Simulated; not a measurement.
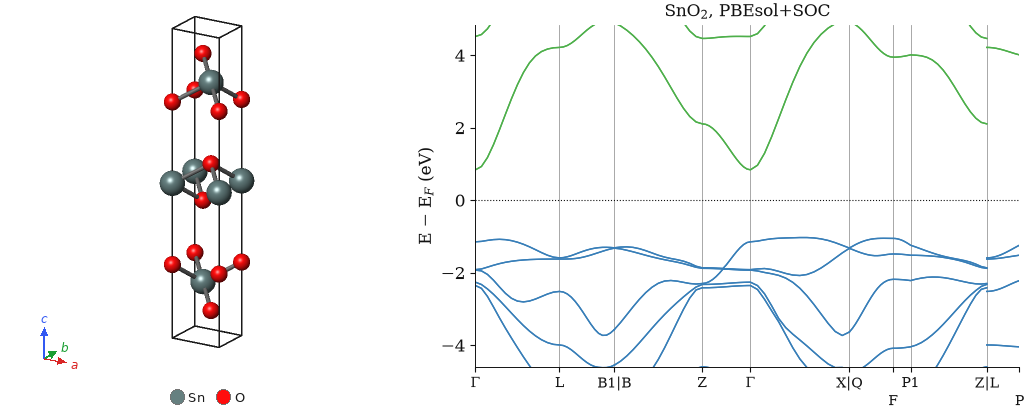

Band structure of SnO₂, space group R-3m, 3 atoms in the primitive cell (a = 3.234 Å, c = 14.402 Å (hexagonal axes)), beside the structure. Level of theory: PBEsol, built-in PAW, spin-orbit coupling, no magnetisation, 7×7×7 k mesh, 420 eV cutoff, Fermi-Dirac smearing of 0.05 eV. Energies are counted from the Fermi level.

The bands leave a gap. The gap along this path is 1.87 eV and indirect, from the valence-band top between Γ and X to the conduction-band bottom at Γ; the smallest direct gap is 1.99 eV, at Γ. At F the top valence band lies only 0.02 eV lower. The direct gaps are 5.25 eV at P, 5.00 eV at F and 3.97 eV at Z.

The PAW data sets were made with another functional. LDA, GGA and most meta-GGA functionals understate gaps. The cell is at −5 GPa in this functional. The usual form of SnO2 is rutile. In reduced coordinates of the cell that was run, L is (0.5, 0, 0), B1 is (0.5, 0.192, −0.192), B is (0.808, 0.5, 0.192), Z is (0.5, 0.5, 0.5), X is (0.346, 0, −0.346), Q is (0.654, 0.346, 0), F is (0.5, 0.5, 0), P1 is (0.654, 0.654, 0.192) and P is (0.808, 0.346, 0.346).

The PBEsol band structure with spin-orbit coupling behind this (3 atoms in its input) took 29 s of wall time on 2 threads of Arm Neoverse V1, with a peak memory of 0.51 GiB. The command was `dft run input.yaml --threads 2 --pin off --max-ram 5632MiB --backend cpu --events-out ev --progress --plain --runs-dir out`. The host was shared, and the program was a development build.
